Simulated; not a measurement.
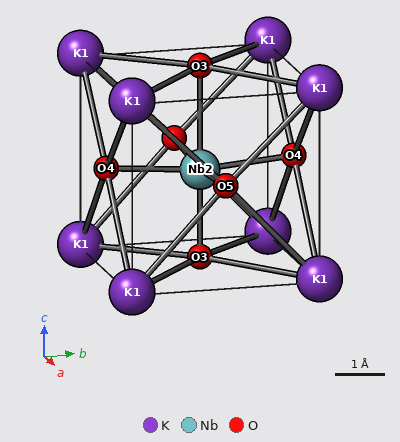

Fig. 1: The input geometry (ball-and-stick view of the cell of the calculation, seen slightly off an axis; atoms are numbered from 1 in the order of the input).

## KNbO3: geometry relaxation (part 1 of 3)

System: KNbO3 (P4mm, 5 atoms in the cell).
Method: DFT PBE, scalar-relativistic, plane waves, PAW, no spin polarisation.

The structure derives from an entry of the Crystallography Open Database. Figures and captions count atoms from 1; the log counts them from 0 in places.

Input file
```yaml
crystal:
  lattice:
    - [3.996, 0.0, 0.0]
    - [0.0, 3.996, 0.0]
    - [0.0, 0.0, 4.063]
  atoms:
    - { symbol: K, position: [0.0, 0.0, 0.018] }
    - { symbol: Nb, position: [0.5, 0.5, 0.5] }
    - { symbol: O, position: [0.5, 0.5, 0.044] }
    - { symbol: O, position: [0.5, 0.0, 0.54] }
    - { symbol: O, position: [0.0, 0.5, 0.54] }
basis:
  ecutwfc: 420
kpoints:
  mp_grid: { grid: [8, 8, 8] }
hamiltonian:
  xc: pbe
scf:
  occupations: { method: gaussian, width: 0.02 }
output:
  forces: true
  stress: true
  eigenvalues: true
  write_density: true
  write_potential: true
  elf: true
  volumetric_format: npy
relax:
  adjacent_minimum: "off"
  f_tol: 0.005
  max_steps: 80
  cell: { stress_tol: 0.05 }
```

Hardware: 2 threads of Intel Xeon (Granite Rapids), 32 GiB of memory available, shared host.

Command:
```bash
dft run input.yaml --threads 2 --pin off --max-ram 5120MiB --backend cpu --events-out ev --progress --plain --runs-dir out
```

The program's output
```
Engine: dft, x86_64-unknown-linux-gnu
Pseudopotentials: kind: paw
Pseudopotential: K, paw, valence charge 9, recommended cutoff 420 eV (normal), K.paw
Pseudopotential: Nb, paw, valence charge 13, recommended cutoff 420 eV (normal), Nb.paw
Pseudopotential: O, paw, valence charge 6, recommended cutoff 420 eV (normal), O.paw
Functional definition: PBE
  parameter kappa = 0.804
  parameter beta = 0.06672455060314922
  exchange = pbe_x(kappa = kappa, mu = beta*pi^2/3)
  correlation = pbe_c(beta = beta)
Crystal: 5 atoms, lattice volume = 64.878 Å³
Basis set: ecut = 420 eV, 1277 PW (Γ), exchange–correlation on 54×54×60 points (8 copies of the dense FFT grid, shifted against one another)
Bands: 25, of which v1, the nominal top of the filled ones, is band 20 counted from 1 (19 counted from 0)
Symmetry: 8 space group operations
Space group: P4mm (ITA 99), of the structure as read, at distance tolerance 4.0e-5 Å
k-points: 75 of 512 (time reversal used)
Non-local potential: K, projectors of the file, l = 0: 3, l = 1: 2, l = 2: 2
Non-local potential: Nb, projectors of the file, l = 0: 3, l = 1: 2, l = 2: 2, l = 3: 1
Non-local potential: O, projectors of the file, l = 0: 2, l = 1: 2, l = 2: 1
PAW form: soft (Blöchl's): semilocal exchange-correlation on the pseudo side does not see the compensation charge
PAW one-centre angular grid: K, 110 points (default); XC on 64 Gauss nodes
PAW one-centre angular grid: Nb, 590 points (default); XC on 64 Gauss nodes
PAW one-centre angular grid: O, 110 points (default); XC on 64 Gauss nodes
Initial density: superposition of atomic densities (neutral atoms: chi_scale 0, normalization atom), corrected by the library's trained network
Initial wavefunctions: pseudopotential atomic-orbital guess
Functional: x = pbe(κ = 0.804, μ = 0.2195149727645171), c = pbe(β = 0.06672455060314922)
SCF iter   1: F=—  HF=-7797.558180 eV  |F-HF|=—  |Δ(HF+E_count)|=         —  Δρ=1.61e-3  dr2=1.15e-3  ethr=1.77e-3  ⟨swp⟩=6.5  Hψ=9346  notcnv=0
preconditioner: auto → Resta (q_TF=auto, 2.517 Å⁻¹)  ε∞=5.1  [insulator: Δε(μ)=1.571 eV  Ē_g=12.399 eV  σ=0.020 eV  W_gap=1.00  n_scr=18 (ndim 8)  ℏωp=25.3 eV  f_vac=0.016  D(μ)=0.00/eV (n_scr^D=0)  ε∞_Penn≈5.1]
SCF iter   2: F=—  HF=-7797.558474 eV  |F-HF|=—  |Δ(HF+E_count)|=   2.94e-4  Δρ=8.21e-4  dr2=2.53e-4  ethr=2.87e-6  ⟨swp⟩=2.0  Hψ=3487  notcnv=0  defer=49
SCF iter   3: F=—  HF=-7797.558543 eV  |F-HF|=—  |Δ(HF+E_count)|=   7.00e-5  Δρ=4.09e-4  dr2=3.92e-5  ethr=6.32e-7  ⟨swp⟩=2.1  Hψ=2519  notcnv=0  defer=49
SCF iter   4: F=—  HF=-7797.559035 eV  |F-HF|=—  |Δ(HF+E_count)|=   4.92e-4  Δρ=1.10e-4  dr2=4.15e-6  ethr=9.80e-8  ⟨swp⟩=2.1  Hψ=3106  notcnv=0  defer=49
SCF iter   5: F=—  HF=-7797.559040 eV  |F-HF|=—  |Δ(HF+E_count)|=   4.49e-6  Δρ=3.59e-5  dr2=5.82e-7  ethr=1.04e-8  ⟨swp⟩=2.1  Hψ=2934  notcnv=0  defer=49
SCF iter   6: F=-7797.559040 eV  HF=-7797.559040 eV  |F-HF|=1.14e-8  |Δ(HF+E_count)|=   1.13e-7  Δρ=9.16e-6  dr2=4.93e-8  ethr=2.50e-10  ⟨swp⟩=11.2  Hψ=13289  notcnv=0
SCF 1 converged in 6 iterations: F = -7797.559040 eV  dr2 = 4.93e-8
  greatest PAW one-centre occupation: 0.999 electrons in one spin orbital (limit 2), on the Nb atom at site 1 (counted from 0), in its partial waves of l = 0
relax step   1: F+E_penalty+E_count = -7797.55903992 eV  Δ(F+E_penalty+E_count) = +0.000e0 eV  max|allowed force component| = 1.658e-1 eV/Å  Δτ_max = 0.0000 Å  P = +3.306 GPa  Ω = 64.878 Å³  (6 SCF iters, dr2 threshold 1.00e-7 eV, accepted)
Crystal: 5 atoms, lattice volume = 66.471 Å³
Basis set: ecut = 420 eV, 1325 PW (Γ), exchange–correlation on 54×54×60 points (8 copies of the dense FFT grid, shifted against one another)
Initial density: handed on by an earlier stage of this run
Initial wavefunctions: those handed on with the density
iter 1 solved again at ethr=3.08e-5 eV; its pass at ethr=3.10e-3 eV (dr2=1.23e-2 eV) is discarded
SCF iter   1: F=—  HF=-7797.572062 eV  |F-HF|=—  |Δ(HF+E_count)|=         —  Δρ=5.04e-3  dr2=1.25e-2  ethr=3.08e-5  ⟨swp⟩=2.0  Hψ=10226  notcnv=0
preconditioner: auto → Resta (q_TF=auto, 2.507 Å⁻¹)  ε∞=5.2  [insulator: Δε(μ)=1.530 eV  Ē_g=12.210 eV  σ=0.020 eV  W_gap=1.00  n_scr=18 (ndim 8)  ℏωp=24.9 eV  f_vac=0.020  D(μ)=0.00/eV (n_scr^D=0)  ε∞_Penn≈5.2]
SCF iter   2: F=—  HF=-7797.569690 eV  |F-HF|=—  |Δ(HF+E_count)|=   2.37e-3  Δρ=2.18e-3  dr2=2.42e-3  ethr=3.08e-5  ⟨swp⟩=2.1  Hψ=3298  notcnv=0
SCF iter   3: F=—  HF=-7797.569328 eV  |F-HF|=—  |Δ(HF+E_count)|=   3.62e-4  Δρ=1.09e-3  dr2=5.29e-4  ethr=6.05e-6  ⟨swp⟩=2.1  Hψ=2774  notcnv=0
SCF iter   4: F=—  HF=-7797.569287 eV  |F-HF|=—  |Δ(HF+E_count)|=   4.07e-5  Δρ=4.32e-4  dr2=1.01e-4  ethr=1.32e-6  ⟨swp⟩=1.2  Hψ=2017  notcnv=0
SCF iter   5: F=—  HF=-7797.569726 eV  |F-HF|=—  |Δ(HF+E_count)|=   4.39e-4  Δρ=1.38e-4  dr2=1.09e-5  ethr=2.52e-7  ⟨swp⟩=2.4  Hψ=3101  notcnv=0
SCF iter   6: F=—  HF=-7797.569726 eV  |F-HF|=—  |Δ(HF+E_count)|=   8.07e-7  Δρ=3.24e-5  dr2=6.36e-7  ethr=2.73e-8  ⟨swp⟩=2.1  Hψ=2741  notcnv=0
SCF iter   7: F=-7797.569726 eV  HF=-7797.569726 eV  |F-HF|=2.97e-8  |Δ(HF+E_count)|=   5.48e-7  Δρ=6.98e-6  dr2=3.80e-8  ethr=1.25e-9  ⟨swp⟩=9.2  Hψ=12524  notcnv=0
SCF 2 converged in 7 iterations: F = -7797.569726 eV  dr2 = 3.80e-8
relax step   2: F+E_penalty+E_count = -7797.56972617 eV  Δ(F+E_penalty+E_count) = -1.069e-2 eV  max|allowed force component| = 2.748e-1 eV/Å  Δτ_max = 0.0227 Å  P = -0.586 GPa  Ω = 66.471 Å³  energy of the carried Pulay correction = -5.231e-3 eV  (7 SCF iters, dr2 threshold 5.00e-7 eV, accepted)
Crystal: 5 atoms, lattice volume = 66.383 Å³
Basis set: ecut = 420 eV, 1317 PW (Γ), exchange–correlation on 54×54×60 points (8 copies of the dense FFT grid, shifted against one another)
iter 1 solved again at ethr=6.13e-6 eV; its pass at ethr=3.10e-3 eV (dr2=2.45e-3 eV) is discarded
SCF iter   1: F=—  HF=-7797.572771 eV  |F-HF|=—  |Δ(HF+E_count)|=         —  Δρ=2.07e-3  dr2=2.58e-3  ethr=6.13e-6  ⟨swp⟩=2.1  Hψ=9875  notcnv=0
preconditioner: auto → Resta (q_TF=auto, 2.507 Å⁻¹)  ε∞=5.2  [insulator: Δε(μ)=1.558 eV  Ē_g=12.243 eV  σ=0.020 eV  W_gap=1.00  n_scr=18 (ndim 8)  ℏωp=25.0 eV  f_vac=0.018  D(μ)=0.00/eV (n_scr^D=0)  ε∞_Penn≈5.2]
SCF iter   2: F=—  HF=-7797.572119 eV  |F-HF|=—  |Δ(HF+E_count)|=   6.52e-4  Δρ=9.77e-4  dr2=5.79e-4  ethr=6.13e-6  ⟨swp⟩=2.0  Hψ=2100  notcnv=0
SCF iter   3: F=—  HF=-7797.571961 eV  |F-HF|=—  |Δ(HF+E_count)|=   1.58e-4  Δρ=4.73e-4  dr2=1.42e-4  ethr=1.45e-6  ⟨swp⟩=2.0  Hψ=2712  notcnv=0
SCF iter   4: F=—  HF=-7797.572334 eV  |F-HF|=—  |Δ(HF+E_count)|=   3.74e-4  Δρ=1.54e-4  dr2=1.72e-5  ethr=3.55e-7  ⟨swp⟩=2.0  Hψ=2732  notcnv=0
SCF iter   5: F=—  HF=-7797.572333 eV  |F-HF|=—  |Δ(HF+E_count)|=   1.34e-6  Δρ=4.54e-5  dr2=9.99e-7  ethr=4.30e-8  ⟨swp⟩=2.5  Hψ=3045  notcnv=0
SCF iter   6: F=-7797.572334 eV  HF=-7797.572334 eV  |F-HF|=1.33e-7  |Δ(HF+E_count)|=   6.69e-7  Δρ=1.79e-5  dr2=2.30e-7  ethr=1.25e-9  ⟨swp⟩=9.2  Hψ=13390  notcnv=0
SCF 3 converged in 6 iterations: F = -7797.572334 eV  dr2 = 2.30e-7
relax step   3: F+E_penalty+E_count = -7797.57233359 eV  Δ(F+E_penalty+E_count) = -2.607e-3 eV  max|allowed force component| = 1.838e-1 eV/Å  Δτ_max = 0.0217 Å  P = -0.379 GPa  Ω = 66.383 Å³  energy of the carried Pulay correction = -4.945e-3 eV  (6 SCF iters, dr2 threshold 5.00e-7 eV, accepted)
Crystal: 5 atoms, lattice volume = 66.529 Å³
iter 1 solved again at ethr=4.22e-6 eV; its pass at ethr=3.10e-3 eV (dr2=1.69e-3 eV) is discarded
SCF iter   1: F=—  HF=-7797.574970 eV  |F-HF|=—  |Δ(HF+E_count)|=         —  Δρ=1.57e-3  dr2=1.62e-3  ethr=4.22e-6  ⟨swp⟩=2.0  Hψ=9977  notcnv=0
preconditioner: auto → Resta (q_TF=auto, 2.506 Å⁻¹)  ε∞=5.1  [insulator: Δε(μ)=1.564 eV  Ē_g=12.252 eV  σ=0.020 eV  W_gap=1.00  n_scr=18 (ndim 8)  ℏωp=24.9 eV  f_vac=0.018  D(μ)=0.00/eV (n_scr^D=0)  ε∞_Penn≈5.1]
SCF iter   2: F=—  HF=-7797.574739 eV  |F-HF|=—  |Δ(HF+E_count)|=   2.31e-4  Δρ=8.67e-4  dr2=2.87e-4  ethr=4.04e-6  ⟨swp⟩=2.0  Hψ=2984  notcnv=0
SCF iter   3: F=—  HF=-7797.575098 eV  |F-HF|=—  |Δ(HF+E_count)|=   3.59e-4  Δρ=4.06e-4  dr2=7.56e-5  ethr=7.16e-7  ⟨swp⟩=2.0  Hψ=2869  notcnv=0
SCF iter   4: F=—  HF=-7797.575096 eV  |F-HF|=—  |Δ(HF+E_count)|=   2.04e-6  Δρ=1.68e-4  dr2=1.36e-5  ethr=1.89e-7  ⟨swp⟩=1.0  Hψ=1875  notcnv=0
SCF iter   5: F=—  HF=-7797.575096 eV  |F-HF|=—  |Δ(HF+E_count)|=   2.41e-7  Δρ=3.24e-5  dr2=6.09e-7  ethr=3.40e-8  ⟨swp⟩=2.5  Hψ=2969  notcnv=0
SCF iter   6: F=-7797.575096 eV  HF=-7797.575096 eV  |F-HF|=2.79e-8  |Δ(HF+E_count)|=   3.34e-8  Δρ=7.86e-6  dr2=3.96e-8  ethr=1.25e-9  ⟨swp⟩=9.1  Hψ=12996  notcnv=0
SCF 4 converged in 6 iterations: F = -7797.575096 eV  dr2 = 3.96e-8
relax step   4: F+E_penalty+E_count = -7797.57509578 eV  Δ(F+E_penalty+E_count) = -2.762e-3 eV  max|allowed force component| = 1.177e-1 eV/Å  Δτ_max = 0.0113 Å  P = -0.123 GPa  Ω = 66.529 Å³  energy of the carried Pulay correction = -5.417e-3 eV  (6 SCF iters, dr2 threshold 5.00e-7 eV, accepted)
Crystal: 5 atoms, lattice volume = 66.878 Å³
Basis set: ecut = 420 eV, 1301 PW (Γ), exchange–correlation on 54×54×60 points (8 copies of the dense FFT grid, shifted against one another)
iter 1 solved again at ethr=1.39e-5 eV; its pass at ethr=3.10e-3 eV (dr2=5.55e-3 eV) is discarded
SCF iter   1: F=—  HF=-7797.577294 eV  |F-HF|=—  |Δ(HF+E_count)|=         —  Δρ=2.95e-3  dr2=5.63e-3  ethr=1.39e-5  ⟨swp⟩=1.9  Hψ=10051  notcnv=0
preconditioner: auto → Resta (q_TF=auto, 2.504 Å⁻¹)  ε∞=5.1  [insulator: Δε(μ)=1.572 eV  Ē_g=12.267 eV  σ=0.020 eV  W_gap=1.00  n_scr=18 (ndim 8)  ℏωp=24.9 eV  f_vac=0.019  D(μ)=0.00/eV (n_scr^D=0)  ε∞_Penn≈5.1]
SCF iter   2: F=—  HF=-7797.576439 eV  |F-HF|=—  |Δ(HF+E_count)|=   8.55e-4  Δρ=1.63e-3  dr2=1.10e-3  ethr=1.39e-5  ⟨swp⟩=2.0  Hψ=3019  notcnv=0
SCF iter   3: F=—  HF=-7797.576297 eV  |F-HF|=—  |Δ(HF+E_count)|=   1.42e-4  Δρ=7.71e-4  dr2=3.32e-4  ethr=2.74e-6  ⟨swp⟩=2.0  Hψ=2948  notcnv=0
SCF iter   4: F=—  HF=-7797.576625 eV  |F-HF|=—  |Δ(HF+E_count)|=   3.28e-4  Δρ=1.49e-4  dr2=1.46e-5  ethr=8.30e-7  ⟨swp⟩=2.5  Hψ=3019  notcnv=0
SCF iter   5: F=—  HF=-7797.576626 eV  |F-HF|=—  |Δ(HF+E_count)|=   1.66e-6  Δρ=6.97e-5  dr2=2.81e-6  ethr=3.64e-8  ⟨swp⟩=2.2  Hψ=2794  notcnv=0
SCF iter   6: F=-7797.576626 eV  HF=-7797.576626 eV  |F-HF|=5.85e-8  |Δ(HF+E_count)|=   2.66e-7  Δρ=2.71e-5  dr2=4.18e-7  ethr=1.25e-9  ⟨swp⟩=6.5  Hψ=12523  notcnv=0
SCF 5 converged in 6 iterations: F = -7797.576626 eV  dr2 = 4.18e-7
relax step   5: F+E_penalty+E_count = -7797.57662617 eV  Δ(F+E_penalty+E_count) = -1.530e-3 eV  max|allowed force component| = 8.345e-2 eV/Å  Δτ_max = 0.0181 Å  P = +0.123 GPa  Ω = 66.878 Å³  energy of the carried Pulay correction = -6.546e-3 eV  (6 SCF iters, dr2 threshold 5.00e-7 eV, accepted)
Crystal: 5 atoms, lattice volume = 66.964 Å³
Basis set: ecut = 420 eV, 1303 PW (Γ), exchange–correlation on 54×54×60 points (8 copies of the dense FFT grid, shifted against one another)
iter 1 solved again at ethr=1.15e-6 eV; its pass at ethr=3.10e-3 eV (dr2=4.61e-4 eV) is discarded
SCF iter   1: F=—  HF=-7797.576507 eV  |F-HF|=—  |Δ(HF+E_count)|=         —  Δρ=7.09e-4  dr2=4.69e-4  ethr=1.15e-6  ⟨swp⟩=2.0  Hψ=9711  notcnv=0
preconditioner: auto → Resta (q_TF=auto, 2.504 Å⁻¹)  ε∞=5.1  [insulator: Δε(μ)=1.592 eV  Ē_g=12.279 eV  σ=0.020 eV  W_gap=1.00  n_scr=18 (ndim 8)  ℏωp=24.9 eV  f_vac=0.019  D(μ)=0.00/eV (n_scr^D=0)  ε∞_Penn≈5.1]
SCF iter   2: F=—  HF=-7797.576388 eV  |F-HF|=—  |Δ(HF+E_count)|=   1.19e-4  Δρ=3.40e-4  dr2=1.30e-4  ethr=1.15e-6  ⟨swp⟩=2.0  Hψ=2216  notcnv=0
SCF iter   3: F=—  HF=-7797.576721 eV  |F-HF|=—  |Δ(HF+E_count)|=   3.33e-4  Δρ=3.17e-4  dr2=6.40e-5  ethr=3.25e-7  ⟨swp⟩=2.0  Hψ=2813  notcnv=0
SCF iter   4: F=—  HF=-7797.576708 eV  |F-HF|=—  |Δ(HF+E_count)|=   1.33e-5  Δρ=6.54e-5  dr2=3.66e-6  ethr=1.60e-7  ⟨swp⟩=2.0  Hψ=2599  notcnv=0
SCF iter   5: F=-7797.576708 eV  HF=-7797.576708 eV  |F-HF|=1.28e-8  |Δ(HF+E_count)|=   1.33e-8  Δρ=2.42e-5  dr2=2.68e-7  ethr=1.10e-9  ⟨swp⟩=6.4  Hψ=12511  notcnv=0
SCF 6 converged in 5 iterations: F = -7797.576708 eV  dr2 = 2.68e-7
relax step   6: F+E_penalty+E_count = -7797.57670775 eV  Δ(F+E_penalty+E_count) = -8.159e-5 eV  max|allowed force component| = 7.411e-3 eV/Å  Δτ_max = 0.0098 Å  P = -0.098 GPa  Ω = 66.964 Å³  energy of the carried Pulay correction = -6.821e-3 eV  (5 SCF iters, dr2 threshold 4.39e-7 eV, accepted)
Crystal: 5 atoms, lattice volume = 66.909 Å³
iter 1 solved again at ethr=5.75e-8 eV; its pass at ethr=3.10e-3 eV (dr2=2.30e-5 eV) is discarded
SCF iter   1: F=—  HF=-7797.576540 eV  |F-HF|=—  |Δ(HF+E_count)|=         —  Δρ=1.82e-4  dr2=2.12e-5  ethr=5.75e-8  ⟨swp⟩=2.0  Hψ=9413  notcnv=0
preconditioner: auto → Resta (q_TF=auto, 2.504 Å⁻¹)  ε∞=5.1  [insulator: Δε(μ)=1.592 eV  Ē_g=12.285 eV  σ=0.020 eV  W_gap=1.00  n_scr=18 (ndim 8)  ℏωp=24.9 eV  f_vac=0.019  D(μ)=0.00/eV (n_scr^D=0)  ε∞_Penn≈5.1]
SCF iter   2: F=—  HF=-7797.576901 eV  |F-HF|=—  |Δ(HF+E_count)|=   3.61e-4  Δρ=8.47e-5  dr2=4.55e-6  ethr=5.30e-8  ⟨swp⟩=2.0  Hψ=2888  notcnv=0
SCF iter   3: F=—  HF=-7797.576900 eV  |F-HF|=—  |Δ(HF+E_count)|=   7.62e-7  Δρ=4.13e-5  dr2=1.22e-6  ethr=1.14e-8  ⟨swp⟩=2.3  Hψ=2589  notcnv=0
SCF iter   4: F=—  HF=-7797.576900 eV  |F-HF|=—  |Δ(HF+E_count)|=   2.69e-7  Δρ=9.78e-6  dr2=6.05e-8  ethr=3.04e-9  ⟨swp⟩=2.1  Hψ=2712  notcnv=0
SCF iter   5: F=-7797.576900 eV  HF=-7797.576900 eV  |F-HF|=8.21e-9  |Δ(HF+E_count)|=   2.21e-9  Δρ=4.90e-6  dr2=1.45e-8  ethr=6.94e-11  ⟨swp⟩=7.1  Hψ=10456  notcnv=0
SCF 7 converged in 5 iterations: F = -7797.576900 eV  dr2 = 1.45e-8
relax step   7: F+E_penalty+E_count = -7797.57689992 eV  Δ(F+E_penalty+E_count) = -1.922e-4 eV  max|allowed force component| = 2.964e-3 eV/Å  Δτ_max = 0.0014 Å  P = +0.020 GPa  Ω = 66.909 Å³  energy of the carried Pulay correction = -6.645e-3 eV  (5 SCF iters, dr2 threshold 2.77e-8 eV, accepted)
Initial wavefunctions: pseudopotential atomic-orbital guess (no wavefunctions were taken with the density)
iter 1 solved again at ethr=4.57e-8 eV; its pass at ethr=3.10e-3 eV (dr2=1.83e-5 eV) is discarded
```
